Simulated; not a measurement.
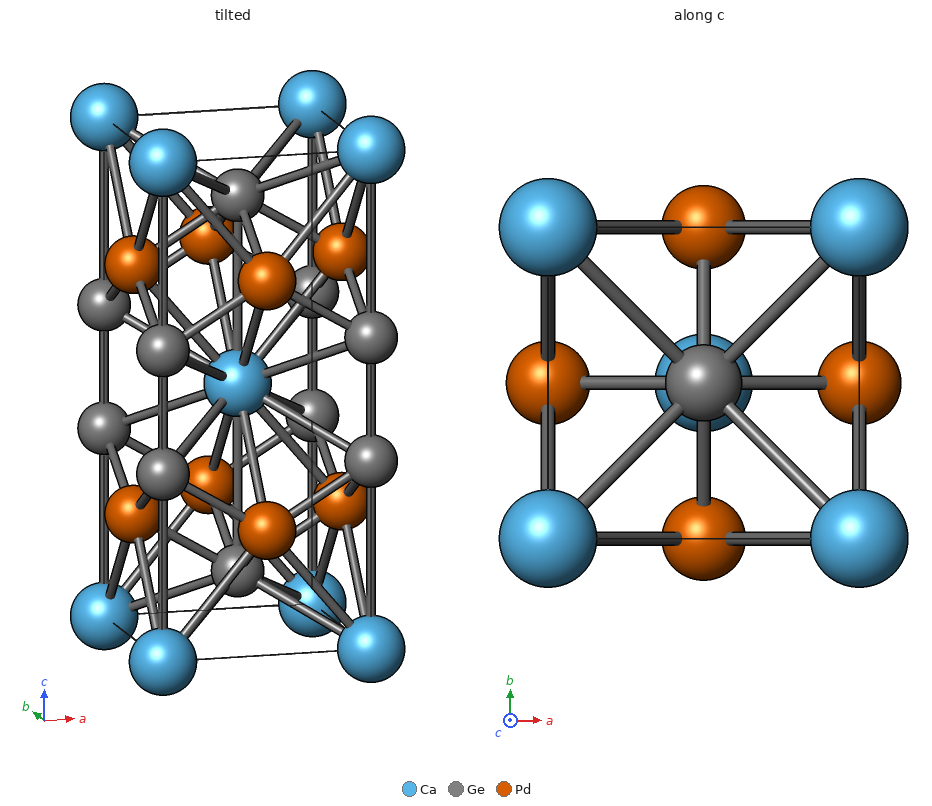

A ball-and-stick rendering, viewed slightly off an axis and along the c axis. The conventional unit cell is drawn as a box. Cell: a = 4.27 Å, b = 4.27 Å, c = 10.09 Å, α = 90.00°, β = 90.00°, γ = 90.00°.

Origin of the cell: a structure listed in the Materials Project. Earlier steps of the study, as a rule a relaxation of our own, may have changed the cell and positions, so they can lie some per cent off the listed ones. A calculation with the program used it as input.

What is this?

Answer. The material is CaGe$_{2}$Pd$_{2}$. It belongs to space group I4/mmm (No. 139) and has a body-centred tetragonal lattice. The structure is of the kind named ThCr₂Si₂ type. Atoms per cell: 10 (2 Ca, 4 Ge, 4 Pd).

Electronic-structure method: unnamed code, DFT PBEsol, scalar-relativistic, plane waves, PAW. Parameters: a cutoff energy of 420 eV, k-points about 0.17 Å⁻¹ apart, Gaussian smearing of 0.1 eV, no spin polarisation.

Classify it as metallic or gapped, with the value.

Answer. No gap: in this calculation bands cross the Fermi level.

Give the Bader charge of each element.

Answer. Ca +1.38 e; Ge -0.07 e; Pd -0.62 e.

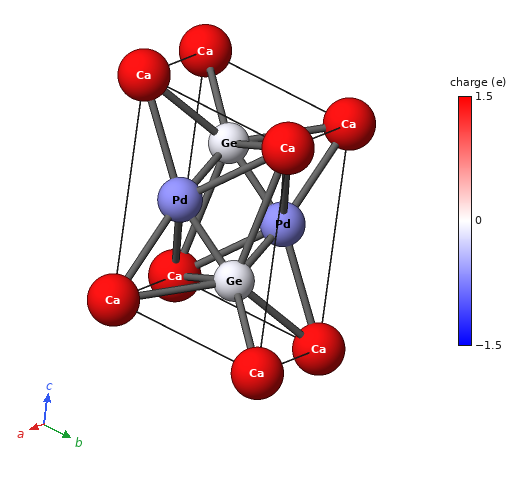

The atoms coloured by those charges. The run's cell of 5 atoms is drawn in a reduced setting, so axes and origin can differ from the first picture.

Is the structure in equilibrium?

Answer. Yes. All forces vanish to within 0.01 eV/Å. The pressure is 0.0 GPa, close to zero.

Timing: a run of the PBEsol single point behind this (5 atoms in its input) took 73 s of wall time on 2 threads of Arm Neoverse V2, with a peak memory of 1.3 GiB. The command was `dft run input.yaml --threads 2 --pin off --max-ram 5120MiB --backend cpu --events-out ev --progress --plain --runs-dir out`. The host was shared, so the time is rough. The program was a development build.
